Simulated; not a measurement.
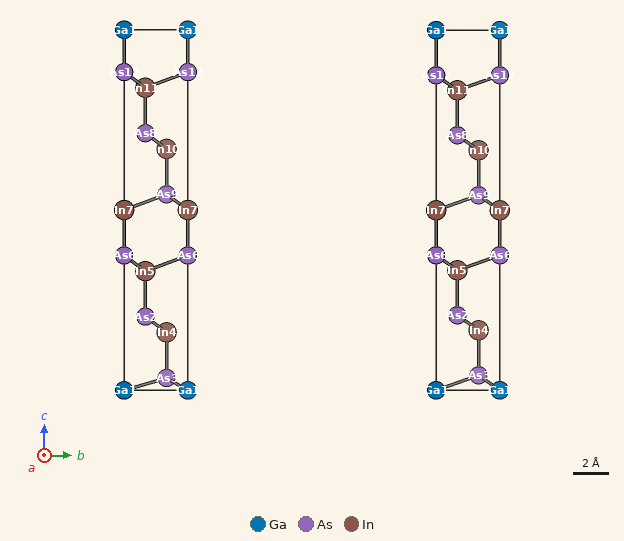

Two geometries of solid In₅GaAs₆ (set up in P3m1), drawn at one scale. One is the start of a relaxation, the other its converged end. Style: ball-and-stick. Shown: the cell of the calculation, along the a axis.

Computed with an electronic-structure code, DFT PBEsol, scalar-relativistic, plane waves, PAW. Settings: plane-wave cutoff 420 eV; k-point mesh 12 × 12 × 2; occupations gaussian; smearing width 0.1 eV; no spin polarisation; cell and atoms relaxed; force threshold 0.01 eV/Å; at most 45 steps.

> Which one is relaxed?

The left one is the relaxed one. Case: superlattice of 1 and 5 planes along [1 1 1]. The energy falls by 13.0 meV per atom in 3 accepted moves (4 points after the start). Largest force component: 0.93 eV/Å at the start, 0.0086 eV/Å at the end. The pressure goes from 0.40 to 0.01 GPa. The SCF was repeated once at an unchanged geometry on a basis and grid sized afresh for the cell, which shifted the energy by less than 0.05 meV per atom at most. The largest move relative to the cell is that of As3, 0.16 Å along −c. Largest moves by element: As 0.16 Å, In 0.12 Å. Ga stays in place. The drawn cell changes as follows: a = b 4.254 → 4.255 Å (0.0 %), c 20.840 → 20.877 Å (+0.2 %); the volume changes by +0.2 %. Some distances before and after: Ga1–As12 2.605 → 2.453 Å, Ga1–As3 2.605 → 2.559 Å, As3–In4 2.605 → 2.642 Å, As2–In5 2.605 → 2.629 Å. Among the angles between lasting bonds that change: As3–Ga1–As12 109.5° → 106.3°, Ga1–As3–In4 109.5° → 106.3°, Ga1–As3–Ga1 109.5° → 112.5°. The space group stays P3m1 (No. 156).

Time and hardware: the PBEsol cell relaxation behind this (12 atoms in its input) took 7.6 min (wall time) on 2 threads of Arm Neoverse V1, with a peak memory of 1.3 GiB. The command was `dft run input.yaml --threads 2 --pin off --max-ram 5120MiB --backend cpu --events-out ev --progress --plain --runs-dir out`. The host was shared with other jobs. The program was a development build.
